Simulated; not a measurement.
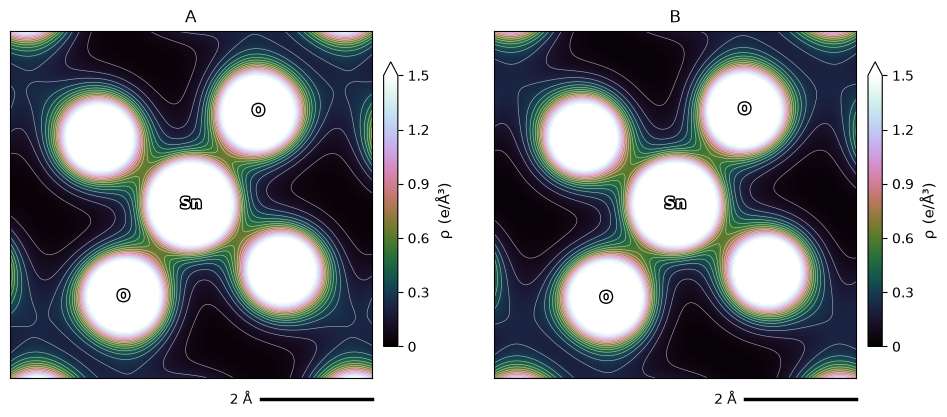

SnO2. The valence electron density of two cells that differ in size and shape, on the (111) plane of each (indices in the axes of the calculation cell), at one length scale and on one colour scale; one has 12.2 and the other 12.6 Å³ an atom.

Method: DFT, PBE, PAW with the program's default frozen-core files, scalar-relativistic.

Core electrons are frozen (PAW), and the valence fields are smoothed inside the atomic spheres.

The larger cell:

```
Sn O
1.0
     4.87947    0.00000    0.00000
     0.00000    4.87947    0.00000
     0.00000    0.00000    3.18640
Sn O
2 4
Direct
  0.00000 0.00000 0.00000
  0.50000 0.50000 0.50000
  0.30562 0.30562 0.00000
  0.19438 0.80562 0.50000
  0.69438 0.69438 0.00000
  0.80562 0.19438 0.50000
```

The smaller cell: a = 4.785 Å, b = 4.785 Å, c = 3.186 Å, α = 90.00°, β = 90.00°, γ = 90.00°.

Question: Which is the denser cell? Describe the effect of the change.

Answer: Panel A is the smaller cell, by 4 % in volume. From the larger cell to the smaller, one Sn–O contact goes from 2.11 to 2.07 Å, and the density at its midpoint from 0.59 to 0.65 e/Å³; the pressure goes from −0.1 to 7 GPa.

Of two timed runs behind this (inputs of 6 atoms), the shorter needed 2.9 s of wall time and the longer 3.2 s, on 2 threads of Arm Neoverse V2. Launch command: `dft run input.yaml --threads 2 --pin off --max-ram 6144MiB --backend cpu --events-out ev --progress --plain --runs-dir out`. The hosts were shared, and the program was a development build.
